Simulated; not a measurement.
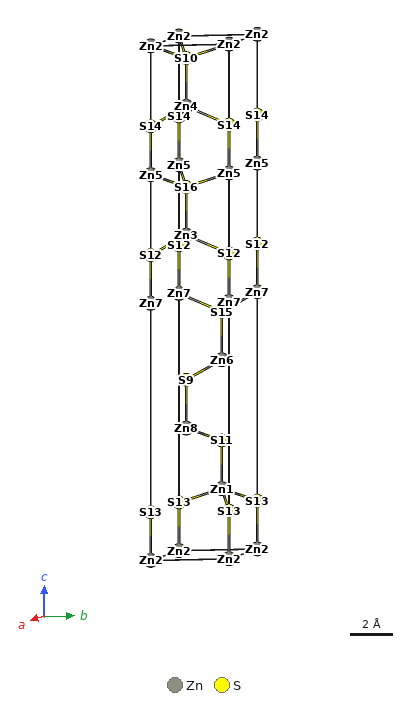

Fig. 1: The input geometry of run 1 (ball-and-stick view of the cell of the calculation, seen slightly off an axis; atoms are numbered from 1 in the order of the input). Near neighbours in the crystal (not all of them lie inside the picture): Zn has 4 S at 2.33 to 2.34 Å; S has 4 Zn at 2.33 to 2.34 Å.

**Two runs on ZnS**

System: ZnS (P3m1, 16 atoms in the cell).
Method of run 1: DFT, PBE, plane-wave PAW, default files, scalar-relativistic, no spin polarisation.

The structure derives from a Materials Project entry. Text and figures count atoms from 1; the logs count them from 0 in places.

**Input, run 1**
```yaml
crystal:
  lattice:
    - [3.806330618, 0.0, 0.0]
    - [-1.903165309, 3.2963790104, 0.0]
    - [0.0, 0.0, 24.91097672]
  atoms:
    - { symbol: Zn, position: [0.3333333333, 0.6666666667, 0.1248427] }
    - { symbol: Zn, position: [0.0, 0.0, 0.0002512] }
    - { symbol: Zn, position: [0.6666666667, 0.3333333333, 0.62480889] }
    - { symbol: Zn, position: [0.6666666667, 0.3333333333, 0.8752558] }
    - { symbol: Zn, position: [0.0, 0.0, 0.75001024] }
    - { symbol: Zn, position: [0.3333333333, 0.6666666667, 0.37527448] }
    - { symbol: Zn, position: [0.0, 0.0, 0.49995907] }
    - { symbol: Zn, position: [0.6666666667, 0.3333333333, 0.2499696] }
    - { symbol: S, position: [0.6666666667, 0.3333333333, 0.34388891] }
    - { symbol: S, position: [0.6666666667, 0.3333333333, 0.9690531] }
    - { symbol: S, position: [0.3333333333, 0.6666666667, 0.21848797] }
    - { symbol: S, position: [0.0, 0.0, 0.59353552] }
    - { symbol: S, position: [0.0, 0.0, 0.09379009] }
    - { symbol: S, position: [0.0, 0.0, 0.84379911] }
    - { symbol: S, position: [0.3333333333, 0.6666666667, 0.46887757] }
    - { symbol: S, position: [0.6666666667, 0.3333333333, 0.71859274] }
kpoints:
  mp_grid: { grid: [8, 8, 2] }
scf:
  occupations: { method: fermi_dirac, width: 0.01 }
hamiltonian:
  xc: pbe
  pseudopotentials: { kind: paw }
output:
  forces: true
  stress: true
  populations: true
  efg:
    quadrupole_moments_barn: { Zn: 0.122, S: -0.0694 }
    contact_densities: true
relax:
  f_tol: 0.02
  max_steps: 60
```

Launched with:
```bash
dft run input.yaml --threads 4 --pin off --max-ram 8192MiB --backend cpu --events-out ev --progress --plain --runs-dir out
```

Hardware: 4 threads of Arm Neoverse V1, 112 GiB of memory available, shared host.

**Output, shortened to warnings, some set-up lines, iterations and results (run 1)**
```
Warning: output.stress: scf.convergence.dr2_threshold = 1e-7 eV (the SCF's general default) is looser than the 1.6e-9 eV advised for a printed stress (1e-10 eV for each atom of the cell: 16). What an SCF threshold leaves in a stress goes as its square root, and in the free energy as the threshold itself, and one threshold admits the most on a small cell: of the crystals measured, under no hybrid …
Basis set: ecut = 420 eV, 6107 PW (Γ), exchange–correlation on 54×54×360 points (8 copies of the dense FFT grid, shifted against one another)
Symmetry: 6 space group operations
k-points: 20 of 128 (time reversal used)
Initial density: superposition of atomic densities (neutral atoms: chi_scale 0, normalization atom), corrected by the library's trained network
[...]
SCF iter   1: F=—  HF=-33781.776085 eV  |F-HF|=—  |Δ(HF+E_count)|=         —  Δρ=6.36e-4  dr2=2.89e-3  ethr=1.77e-3  ⟨swp⟩=6.8  Hψ=7153  notcnv=0  defer=40
SCF iter   2: F=—  HF=-33781.777875 eV  |F-HF|=—  |Δ(HF+E_count)|=   1.79e-3  Δρ=4.73e-4  dr2=9.05e-4  ethr=2.01e-6  ⟨swp⟩=2.8  Hψ=3901  notcnv=0  defer=181
SCF iter   3: F=—  HF=-33781.778207 eV  |F-HF|=—  |Δ(HF+E_count)|=   3.32e-4  Δρ=3.61e-4  dr2=2.44e-4  ethr=6.29e-7  ⟨swp⟩=2.0  Hψ=2961  notcnv=0  defer=181
SCF iter   4: F=—  HF=-33781.778056 eV  |F-HF|=—  |Δ(HF+E_count)|=   1.51e-4  Δρ=7.30e-5  dr2=2.06e-5  ethr=1.69e-7  ⟨swp⟩=2.0  Hψ=2858  notcnv=0  defer=181
SCF iter   5: F=-33781.778055 eV  HF=-33781.778056 eV  |F-HF|=1.04e-6  |Δ(HF+E_count)|=   4.30e-7  Δρ=2.99e-5  dr2=6.41e-6  ethr=1.43e-8  ⟨swp⟩=2.0  Hψ=2098  notcnv=0  …
SCF iter   6: F=-33781.778057 eV  HF=-33781.778057 eV  |F-HF|=1.38e-7  |Δ(HF+E_count)|=   1.06e-6  Δρ=9.62e-6  dr2=3.80e-7  ethr=4.45e-9  ⟨swp⟩=1.8  Hψ=5219  notcnv=0
SCF 1 converged in 6 iterations: F = -33781.778057 eV  dr2 = 3.80e-7
relax step   1: F+E_penalty+E_count = -33781.77805749 eV  Δ(F+E_penalty+E_count) = +0.000e0 eV  max|allowed force component| = 1.868e-2 eV/Å  Δτ_max = 0.0000 Å  (6 SCF iters, …
SCF iter   1: F=—  HF=-33781.778296 eV  |F-HF|=—  |Δ(HF+E_count)|=         —  Δρ=9.48e-6  dr2=3.75e-7  ethr=2.61e-10  ⟨swp⟩=1.0  Hψ=4443  notcnv=0  defer=182
SCF iter   2: F=—  HF=-33781.778057 eV  |F-HF|=—  |Δ(HF+E_count)|=   2.39e-4  Δρ=5.82e-6  dr2=1.90e-7  ethr=2.61e-10  ⟨swp⟩=2.0  Hψ=2818  notcnv=0  defer=182
SCF iter   3: F=-33781.778058 eV  HF=-33781.778058 eV  |F-HF|=4.07e-8  |Δ(HF+E_count)|=   1.25e-7  Δρ=5.00e-6  dr2=8.07e-8  ethr=6.94e-11  ⟨swp⟩=4.0  Hψ=5992  notcnv=0
SCF 2 converged in 3 iterations: F = -33781.778058 eV  dr2 = 8.07e-8
relax step   2: F+E_penalty+E_count = -33781.77805756 eV  Δ(F+E_penalty+E_count) = -6.702e-8 eV  max|allowed force component| = 1.869e-2 eV/Å  Δτ_max = 0.0000 Å  (3 SCF …
NSCF: frozen V_eff on 20 k-points
the band table was solved once a step of the walk had ended and its energy, with any forces and stress, was formed, with the checks that follow a solve (8639 applications of the Hamiltonian). They found nothing against the state; the energy, forces and stress were not computed again …
SCF converged after 3 iterations
Free energy (F): -33781.778058 eV
Harris-Foulkes:  -33781.778058 eV  (|F-HF|=4.07e-8)
Internal energy: -33781.778058 eV  (E = F + TS)
E sigma→0 (E₀):  -33781.778058 eV
Fermi energy:    7.020411 eV
--- Per-component energies (eV) ---
  E_band       = 54.467991
  E_kinetic    = 1909.162173
  E_local      = -16288.553799  (includes V_loc(G=0)·N_el)
  E_nonlocal   = 5141.309006
  E_hartree    = 6813.913723
  E_xc         = -1876.621013
  E_vxc        = -1118.323609  (∫ρ·V_xc dr)
  E_paw        = -19427.290121  (= ΣΔE_a)
  E_vpaw       = -3216.942718  (= ΣTr[D̂ρ^β])
  E_aug_tail   = -0.002946  (compensation charges beyond the density's cutoff)
  E_ewald      = -10053.695082
  E_smearing   = -0.000000  (= −TS)
  E_closure    = 0.000000  (closes the sum)
  Σ components = -33781.778058   (vs F -33781.778058, Δ=0.00e0)
--- Forces (eV/Å), atoms counted from 1 ---
  atom   1  Zn     0.00000000    -0.00000000     0.01806370
  atom   2  Zn     0.00000000    -0.00000000    -0.00464705
  atom   3  Zn    -0.00000000     0.00000000     0.01157494
  atom   4  Zn    -0.00000000     0.00000000     0.00363649
  atom   5  Zn     0.00000000    -0.00000000     0.00825662
  atom   6  Zn    -0.00000000     0.00000000    -0.01319411
  atom   7  Zn    -0.00000000     0.00000000     0.00317675
  atom   8  Zn     0.00000000    -0.00000000     0.01110273
  atom   9  S      0.00000000    -0.00000000    -0.00828900
  atom  10  S     -0.00000000     0.00000000    -0.01441698
  atom  11  S     -0.00000000     0.00000000     0.01303362
  atom  12  S      0.00000000    -0.00000000    -0.00333703
  atom  13  S     -0.00000000     0.00000000    -0.00372352
  atom  14  S      0.00000000    -0.00000000    -0.00405001
  atom  15  S      0.00000000    -0.00000000    -0.01868956
  atom  16  S     -0.00000000     0.00000000     0.00149748
  max |Σ_I F_I| component: 4.91e-6 eV/Å
--- Stress (GPa, compression-positive) ---
        2.385151      -0.000000       0.000000
       -0.000000       2.385151       0.000000
        0.000000       0.000000       2.411420
  P = ⅓ Tr σ = 2.3939 GPa (23.939 kbar)
--- PAW observables at the nuclei: V_zz in 10²¹ V/m², potentials from the cell's mean, atoms counted from 1 ---
  atom   1  Zn V_zz =    +0.095119   η = 0.0000   by run symmetry: allowed   C_q = +0.2806 MHz
[...]
```

The input of run 2 differs as follows (lines with − go, lines with + come):
```diff
-  xc: pbe
+  xc: r2scan
+  write_density: true
+  write_potential: true
+  elf: true
+  volumetric_format: npy
```

What does this change do to the results?

The total energies belong to different methods, so their difference says nothing on which is more stable or more accurate. The gap on the mesh goes from 2.19 to 2.75 eV. The pressure goes from 2.39 to 0.16 GPa. The functional changes from PBE to r2SCAN. The SCF takes 12 iterations over all geometry steps against 9. The default cutoff goes from 420 to 500 eV with the change. On the same kind of shared host run 2 took about 3.7 times as long.

**Output, shortened to warnings, some set-up lines, iterations and results (run 2)**
```
Warning: output.stress: scf.convergence.dr2_threshold = 1e-7 eV (the SCF's general default) is looser than the 1.6e-9 eV advised for a printed stress (1e-10 eV for each atom of the cell: 16). What an SCF threshold leaves in a stress goes as its square root, and in the free energy as the threshold itself, and one threshold admits the most on a small cell: of the crystals measured, under no hybrid …
Basis set: ecut = 500 eV, 7837 PW (Γ), exchange–correlation on 120×120×768 points (64 copies of the dense FFT grid, shifted against one another)
Symmetry: 6 space group operations
k-points: 20 of 128 (time reversal used)
Initial density: superposition of atomic densities (neutral atoms: chi_scale 0, normalization atom), corrected by the library's trained network
[...]
SCF iter   1: F=—  HF=-33867.598632 eV  |F-HF|=—  |Δ(HF+E_count)|=         —  Δρ=1.54e-2  dr2=3.73e-1  dr2_τ=5.34e-2  ethr=1.77e-3  ⟨swp⟩=7.7  Hψ=8131  notcnv=0  defer=37
SCF iter   2: F=—  HF=-33867.597063 eV  |F-HF|=—  |Δ(HF+E_count)|=   1.57e-3  Δρ=2.38e-3  dr2=1.09e-2  dr2_τ=2.17e-3  ethr=2.59e-4  ⟨swp⟩=3.0  Hψ=3559  notcnv=0  defer=177
SCF iter   3: F=—  HF=-33867.584310 eV  |F-HF|=—  |Δ(HF+E_count)|=   1.28e-2  Δρ=3.28e-3  dr2=1.57e-2  dr2_τ=1.18e-4  ethr=7.56e-6  ⟨swp⟩=2.9  Hψ=3099  notcnv=0  defer=177
SCF iter   4: F=—  HF=-33867.583057 eV  |F-HF|=—  |Δ(HF+E_count)|=   1.25e-3  Δρ=6.72e-4  dr2=7.79e-4  dr2_τ=3.48e-5  ethr=7.56e-6  ⟨swp⟩=3.0  Hψ=3003  notcnv=0  defer=177
SCF iter   5: F=—  HF=-33867.583001 eV  |F-HF|=—  |Δ(HF+E_count)|=   5.58e-5  Δρ=1.60e-4  dr2=6.49e-5  dr2_τ=1.83e-6  ethr=5.41e-7  ⟨swp⟩=2.5  Hψ=3051  notcnv=0  defer=177
[... 7 lines ...]
SCF 2 converged in 4 iterations: F = -33867.583029 eV  dr2 = 3.42e-8
relax step   2: F+E_penalty+E_count = -33867.58302860 eV  Δ(F+E_penalty+E_count) = -2.760e-6 eV  max|allowed force component| = 1.821e-2 eV/Å  Δτ_max = 0.0000 Å  (4 SCF …
SCF iter   1: F=—  HF=-33867.583029 eV  |F-HF|=—  |Δ(HF+E_count)|=         —  Δρ=2.88e-6  dr2=3.42e-8  dr2_τ=3.06e-10  ethr=2.38e-11  ⟨swp⟩=1.0  Hψ=4960  notcnv=0
SCF iter   2: F=-33867.583029 eV  HF=-33867.583029 eV  |F-HF|=7.42e-9  |Δ(HF+E_count)|=   1.20e-8  Δρ=2.02e-6  dr2=1.82e-8  dr2_τ=1.37e-10  ethr=2.37e-11  ⟨swp⟩=7.0  Hψ=9878  …
SCF 3 converged in 2 iterations: F = -33867.583029 eV  dr2 = 1.82e-8
NSCF: frozen V_eff on 20 k-points
the band table was solved once a step of the walk had ended and its energy, with any forces and stress, was formed, with the checks that follow a solve (6368 applications of the Hamiltonian). They found nothing against the state; the energy, forces and stress were not computed again …
SCF converged after 2 iterations
Free energy (F): -33867.583029 eV
Harris-Foulkes:  -33867.583029 eV  (|F-HF|=7.42e-9)
Internal energy: -33867.583029 eV  (E = F + TS)
E sigma→0 (E₀):  -33867.583029 eV
Fermi energy:    7.024719 eV
--- Per-component energies (eV) ---
  E_band       = -6.718951
  E_kinetic    = 1901.007174
  E_local      = -16334.009464  (includes V_loc(G=0)·N_el)
  E_nonlocal   = 5172.839602
  E_hartree    = 6854.465972
  E_xc         = -1726.635567
  E_vxc        = -1186.264225  (∫ρ·V_xc dr)
  E_paw        = -19679.216078  (= ΣΔE_a)
  E_vpaw       = -3327.908613  (= ΣTr[D̂ρ^β])
  E_aug_tail   = -0.000501  (compensation charges beyond the density's cutoff)
  E_vtau       = 58.677987  (kinetic-family band-sum trace: ∫τ·v_τ [+ j·A + Jᵃ·Aᵃ] dr)
  E_ewald      = -10053.695082
  E_core_change = -2.339084  (= ΣΔE_core)
  E_smearing   = -0.000000  (= −TS)
  E_closure    = 0.000000  (closes the sum)
  Σ components = -33867.583029   (vs F -33867.583029, Δ=0.00e0)
--- Forces (eV/Å), atoms counted from 1 ---
  atom   1  Zn     0.00000000    -0.00000000     0.01784862
  atom   2  Zn     0.00000000    -0.00000000    -0.00489572
  atom   3  Zn    -0.00000000     0.00000000     0.01238090
  atom   4  Zn    -0.00000000     0.00000000     0.00402270
  atom   5  Zn     0.00000000    -0.00000000     0.00839033
  atom   6  Zn    -0.00000000     0.00000000    -0.01457048
  atom   7  Zn    -0.00000000     0.00000000     0.00311883
  atom   8  Zn     0.00000000    -0.00000000     0.01085404
  atom   9  S      0.00000000    -0.00000000    -0.00811905
  atom  10  S     -0.00000000     0.00000000    -0.01460803
  atom  11  S     -0.00000000     0.00000000     0.01426383
  atom  12  S      0.00000000    -0.00000000    -0.00374071
  atom  13  S     -0.00000000     0.00000000    -0.00313162
  atom  14  S      0.00000000    -0.00000000    -0.00408283
  atom  15  S      0.00000000    -0.00000000    -0.01821577
  atom  16  S     -0.00000000     0.00000000     0.00043385
  max |Σ_I F_I| component: 5.11e-5 eV/Å
--- Stress (GPa, compression-positive) ---
        0.154162      -0.000000       0.000000
       -0.000000       0.154162       0.000000
        0.000000       0.000000       0.173740
  P = ⅓ Tr σ = 0.1607 GPa (1.607 kbar)
--- PAW observables at the nuclei: V_zz in 10²¹ V/m², potentials from the cell's mean, atoms counted from 1 ---
[...]
```

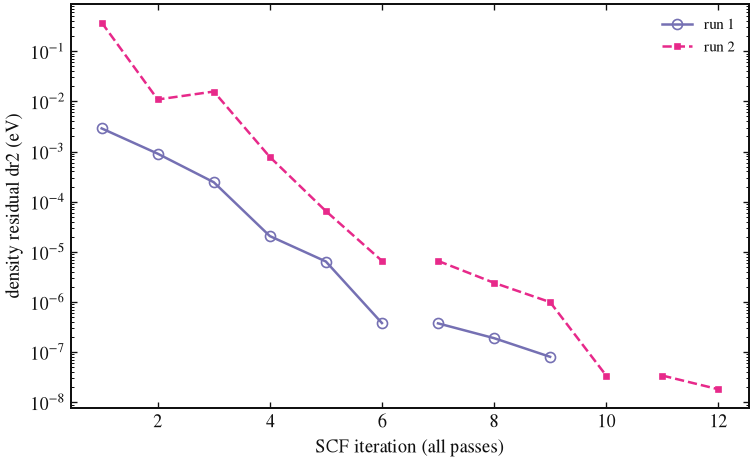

Fig. 2: Convergence of the two runs: density residual dr2 against the SCF iteration. A break in a curve parts two SCF passes. Run 1 takes 9 iterations in all, and run 2 takes 12.

**The two runs side by side**

```tsv
quantity	run 1	run 2
outcome	converged	converged
free energy per atom (eV)	−2111.3611	−2116.7239
gap on the mesh (eV)	2.19	2.75
pressure (GPa)	2.39	0.16
largest force (eV/Å)	0.019	0.018
SCF iterations	9	12
irreducible k-points	20	20
wall time (shared host)	31 s	1.9 min
```

For both runs: Warnings: the SCF threshold is looser than advised for the printed stress.
